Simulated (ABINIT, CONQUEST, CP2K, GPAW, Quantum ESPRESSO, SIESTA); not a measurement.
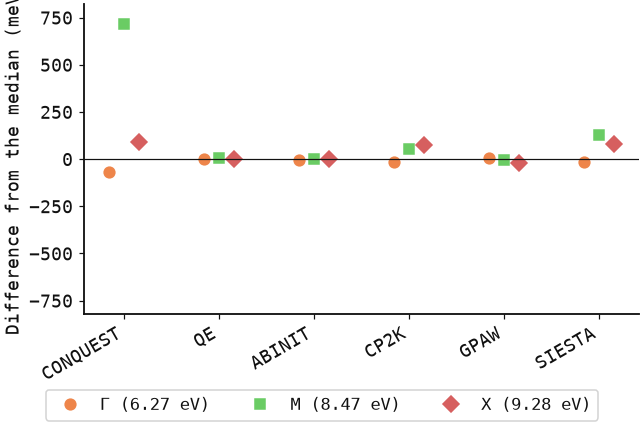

Lowest conduction level at each named k point, counted from the valence-band top at M, for CsCl-type KF, space group Pm-3m (No. 221), 2 atoms in the cell; cubic a = 3.259 Å. Six programs ran PBE (no spin polarisation, no spin-orbit coupling) on the same cell and 8×8×8 k mesh. The plot shows each result less the median of the plane-wave runs, which the legend gives.

### How well do the programs agree?

The plane-wave programs (Quantum ESPRESSO, ABINIT and GPAW) agree within 20 meV at these points. SIESTA departs by up to +127 meV (at M), CP2K departs by up to +76 meV (at X) and CONQUEST departs by up to +715 meV (at M).

```
         program         kind  valence electrons  Γ (eV)  M (eV)  X (eV)
        CONQUEST  local basis                 16   6.196   9.184   9.372
Quantum ESPRESSO  plane waves                 16   6.266   8.473   9.282
          ABINIT  plane waves                 16   6.262   8.469   9.282
            CP2K  local basis                 16   6.252   8.523   9.358
            GPAW  plane waves                 16   6.270   8.465   9.263
          SIESTA  local basis                 16   6.252   8.596   9.364
```

Settings. PseudoDojo NC PBE, DZP, grid cutoff 150 Ha, Fermi-Dirac smearing of 0.05 eV (CONQUEST). SSSP 1.3 efficiency PBE, 816 eV cutoff, Fermi-Dirac smearing of 0.05 eV (Quantum ESPRESSO 7.5). JTH PAW PBE v2.0, 626 eV cutoff, Fermi-Dirac smearing of 0.05 eV (ABINIT 10.8.3 (patched build)). POTENTIAL_UZH K GTH-PBE-q9, F GTH-PBE-q7; TZVP-MOLOPT-PBE-GTH basis, Fermi-Dirac smearing of 0.05 eV (CP2K). GPAW PAW data sets (gpaw-data 1.2.1), 800 eV cutoff, Fermi-Dirac smearing of 0.05 eV (GPAW). PseudoDojo 0.4 standard (PBE files), Fermi-Dirac smearing of 0.05 eV (SIESTA 5.4.2).

LDA, GGA and most meta-GGA functionals understate gaps. The usual form of KF is rocksalt. SIESTA, CP2K and CONQUEST: the basis of atomic orbitals isn't converged, which shifts gaps and empty levels.

Wall time: PBE single point in Quantum ESPRESSO (2 atoms), 32 s, on one thread. Time covers all that its run computed. The hosts were shared with other jobs, which can slow a run.
